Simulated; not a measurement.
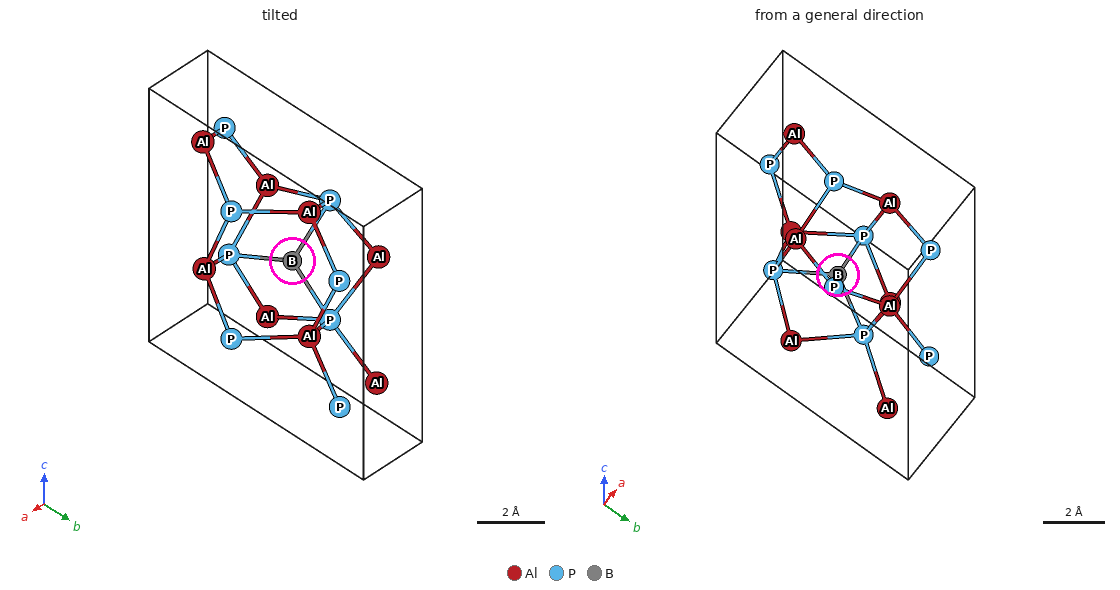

A ball-and-stick rendering, viewed slightly off an axis and from a general direction. The outline marks the supercell. The host is AlP, in a cell of 16 sites, and the cell carries a charge of +1. A ring marks the defect's site.

> How does this supercell depart from the perfect host?

An interstitial boron atom. It is bonded to three P at about 2.2 Å.

The atoms were relaxed in the host's cell with DFT PBE, scalar-relativistic, plane waves, PAW.

Run time: the PBE relaxation behind this (17 atoms in its input) needed 8.4 s of wall time on 4 threads of Intel Xeon at 2.7 GHz, with a peak memory of 0.71 GiB. The machine was shared, so the time is rough. The program was a development build.
